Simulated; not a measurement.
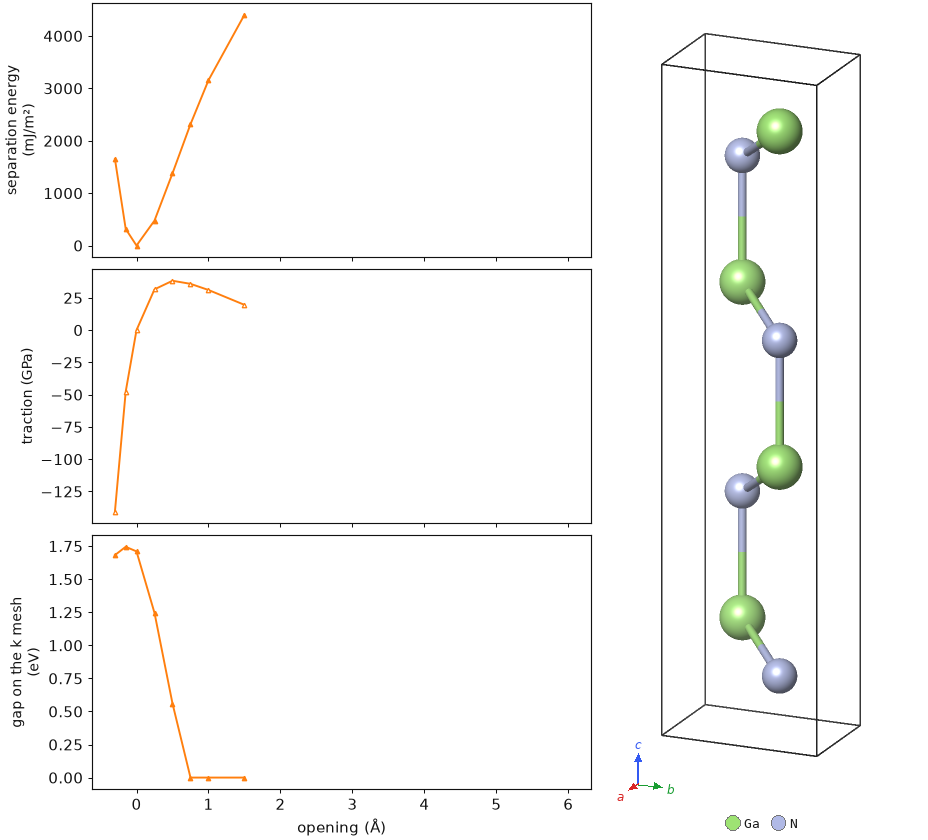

The picture above shows the separation energy, traction and gap on the k mesh against opening for GaN, space group P6_3mc (No. 186). The cell is drawn beside the plot.

Structure:
```xyz
8
Lattice="-3.2184 0.0000 0.0000 -1.6092 -2.7872 0.0000 0.0000 0.0000 10.4861" Properties=species:S:1:pos:R:3 pbc="T T T"
Ga   -1.6092   -0.9291    1.6339
Ga   -1.6092   -0.9291    6.8769
Ga   -3.2184   -1.8582    9.4984
Ga   -3.2184   -1.8582    4.2554
N    -1.6092   -0.9291    8.8522
N    -1.6092   -0.9291    3.6091
N    -3.2184   -1.8582    0.9876
N    -3.2184   -1.8582    6.2307
```

Computed with an electronic-structure code: rigid opening of a crystal across a plane by lengthening cell vector c along the normal, one cut a cell, unrelaxed, by plane-wave density functional theory with PAW datasets, free energies less that of the undisturbed cell; scalar-relativistic. Level: PBE, no spin polarisation.

```json
{"setting": "wave cutoff", "value": "420 eV"}
{"setting": "k mesh", "value": "10×10×3"}
{"setting": "occupations", "value": "Gaussian"}
{"setting": "smearing width", "value": "0.05 eV"}
{"setting": "k shift", "value": "(0, 0, 0) (mesh steps)"}
{"setting": "start", "value": "relaxed"}
{"setting": "height of the cut", "value": "0 (fraction of cell vector c)"}
```

The points at opening 2.00 Å, 3.00 Å, 4.50 Å and 6.00 Å are left out of the plot. What values does the calculation give there?

```tsv
opening (Å)	separation energy (mJ/m²)	traction (GPa)	gap on the k mesh (eV)
2.00	5134.3	11	0.000
3.00	5734.0	3	0.000
4.50	5900.8	0	0.000
6.00	5946.7	0	0.000
```

Note: gap closes along the scan on a mesh chosen for the insulator; no spin polarisation, a magnetic state may lie lower; odd k mesh can miss points on the zone edge.

Run times: 12 of the runs behind this (PBE single point; inputs of 8 atoms) took 6.2 to 18 s of wall time each (median 8.1 s), on 2 threads of Arm Neoverse V1. Launch command: `dft run input.yaml --threads 2 --pin off --max-ram 5120MiB --backend cpu --events-out ev --progress --plain --runs-dir out`. The hosts were shared, and the program was a development build.
